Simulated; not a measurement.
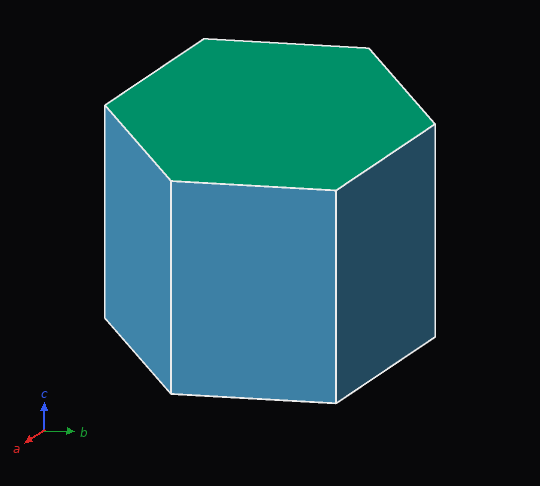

Crystal habit computed by the BFDH rule (growth rate of a face proportional to 1/d, systematic absences taken into account). This is a geometric estimate, not an energy calculation. Faces of one form share a colour. Cell of WN: space group P-6m2 (No. 187), a = 2.836 Å, b = 2.836 Å, c = 2.879 Å, α = 90.00°, β = 90.00°, γ = 120.00°. Source: the end point of a relaxation at fixed volume with DFT PBE, scalar-relativistic, plane waves, PAW. Forms under 0.4 % of the area are left out. Forms are taken in the Laue class: a face and its opposite count as one form.

Index the forms that can be seen.

blue: {100} (d = 2.46 Å, 63 % of the area); teal: {001} (d = 2.88 Å, 37 % of the area).

Cost: the PBE fixed-volume relaxation behind this (2 atoms in its input) needed 43 s of wall time on one thread of Intel Xeon Platinum 8259CL (Skylake/Cascade Lake). The host was shared, and the program was a development build.
